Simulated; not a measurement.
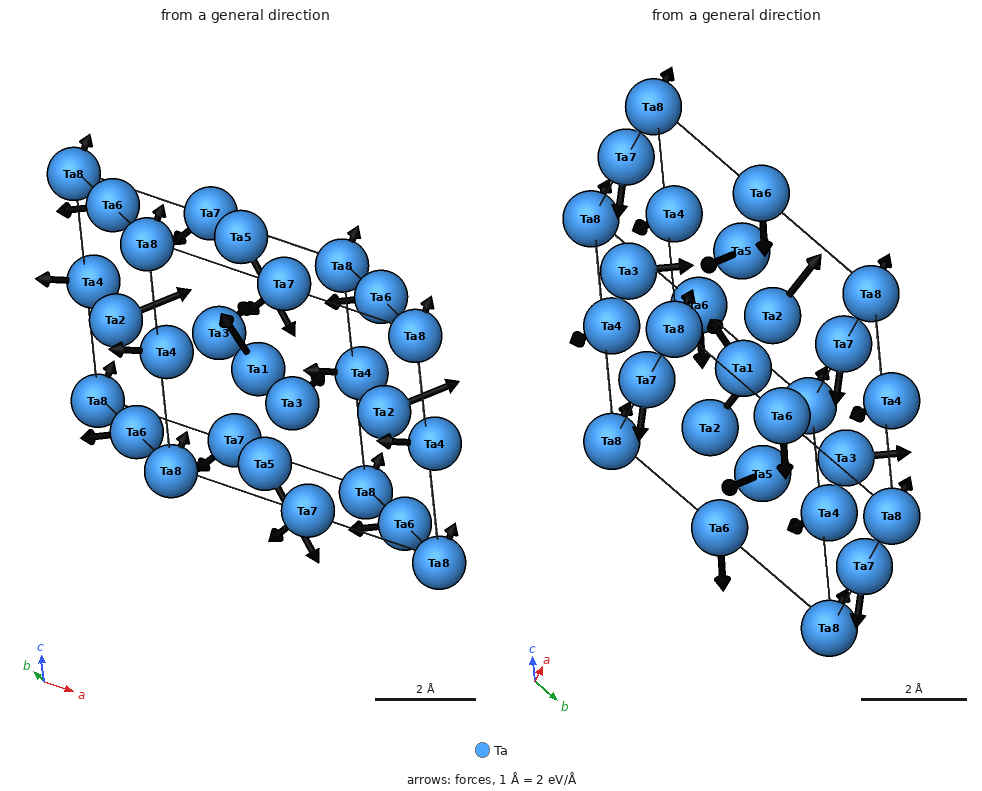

The image is a spheres-only drawing of a crystal, viewed from two general directions. The edges of the simulation cell are marked. The arrows are the computed forces on the atoms.

System: Ta. Electronic-structure method: DFT PBE, scalar-relativistic, plane waves, PAW. Parameters: a cutoff energy of 420 eV, a 10×10×10 k-point grid, Gaussian smearing of 0.15 eV, no spin polarisation.

Judging by the arrows, is the geometry relaxed?

Answer. No. The atoms still feel forces of up to about 3.6 eV/Å, far above a usual threshold of 0.01 to 0.03 eV/Å.

Find the atom with the largest force.

Answer. Ta5, about 3.6 eV/Å.

The structure was taken from a structure as deposited in the Crystallography Open Database. The cell was then strained or its atoms displaced on purpose. A calculation with the program used it as input.

The PBE single point behind this (8 atoms in its input) needed 3.5 min of wall time on 2 threads of virtual AMD Turin (Zen 5), with a peak memory of 2.8 GiB. The host was shared, and the program was a development build.
